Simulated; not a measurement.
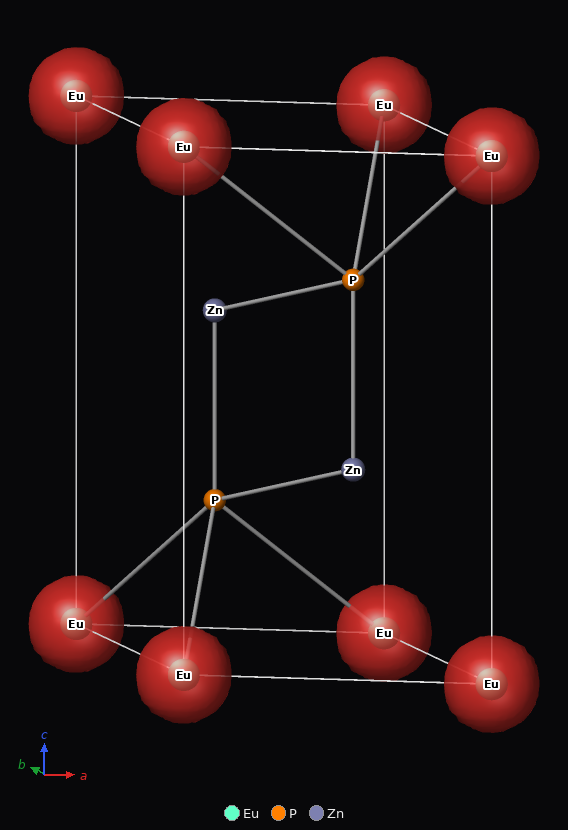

*EuZn2P2. Isosurface of the magnetisation density (up minus down) at +1.5 e/Å³ (red), seen slightly off an axis. Sticks mark near contacts.*

Space group P-3m1; a structure from a database of computed crystals, not necessarily the ambient phase; started from the EuZn2P2 prototype, which need not be the ambient phase; changed on purpose from its base cell (volume × 1.040); computed pressure about −2 GPa in this cell; Hubbard U of 6 eV on Eu f only; spin-polarised.

The calculation used DFT PBE+U, scalar-relativistic, plane waves, PAW.

The density is the valence pseudo-density of a PAW calculation; it isn't the true density close to the nuclei.

Where is the spin, and how is it ordered?

Answer. The spin density sits on Eu: +6.9 μB in one cell of 5 atoms: parallel moments, as they must be, since the calculation's own cell holds one magnetic site. The cell of the calculation (5 atoms) carries 7.0 μB of net spin moment.

The PBE+U fixed-volume relaxation behind this (5 atoms in its input) took 19 s of wall time on 4 threads of Arm Neoverse V2, with a peak memory of 0.72 GiB. The host was shared, so the time is rough. The program was a development build.
